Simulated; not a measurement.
System: antifluorite-type Na₂S, space group Fm-3m, 3 atoms in the primitive cell; cubic a = 6.547 Å. The share of short-range exact exchange is varied in a hybrid of HSE form (ω = 0.2 Å⁻¹). The program; built-in PAW, no spin polarisation, no spin-orbit coupling, 4×4×4 k mesh, 420 eV cutoff, Fermi-Dirac smearing of 0.05 eV.

At 25 % the lowest conduction levels at the points plotted lie 3.49 eV (Γ), 4.79 eV (X), 5.79 eV (W) and 5.90 eV (L) above the valence top at Γ.

### How does each level move from 5 % to 50 %?

Γ rises by 1.88 eV, X rises by 1.75 eV, W rises by 1.80 eV and L rises by 2.08 eV. Straight lines have slopes of +0.42 at Γ, +0.39 at X, +0.40 at W and +0.46 at L (eV for each 10 % of exact exchange). The lowest is the one at Γ, over the whole range, so among these points the gap stays direct.

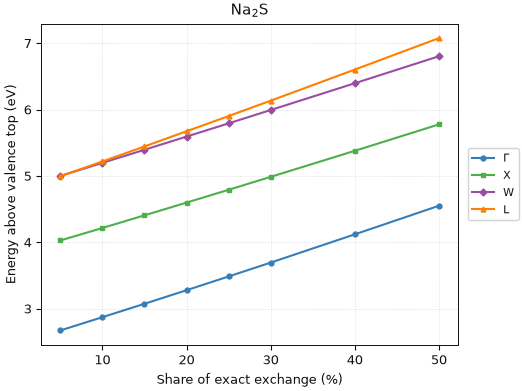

Lowest conduction level at each named k point, counted from the valence-band top at Γ.

| exact exchange | Γ (eV) | X (eV) | W (eV) | L (eV) |
| --- | --- | --- | --- | --- |
| 5 % | 2.67 | 4.03 | 5.00 | 5.00 |
| 10 % | 2.87 | 4.22 | 5.20 | 5.22 |
| 15 % | 3.07 | 4.41 | 5.39 | 5.44 |
| 20 % | 3.28 | 4.60 | 5.59 | 5.67 |
| 25 % | 3.49 | 4.79 | 5.79 | 5.90 |
| 30 % | 3.69 | 4.99 | 5.99 | 6.13 |
| 40 % | 4.12 | 5.38 | 6.40 | 6.60 |
| 50 % | 4.55 | 5.78 | 6.80 | 7.08 |

The k mesh is thin for exact exchange. The PAW data sets were made with another functional. So large a share of exact exchange usually overstates gaps.

Run times: 8 timed runs behind this (inputs of 3 atoms) took 7.7 to 9.2 s of wall time each (median 8 s), on 2 threads of Arm Neoverse V1. Launch command: `dft run input.yaml --threads 2 --pin off --max-ram 5632MiB --backend cpu --events-out ev --progress --plain --runs-dir out`. The hosts were shared with other jobs. The program was a development build.
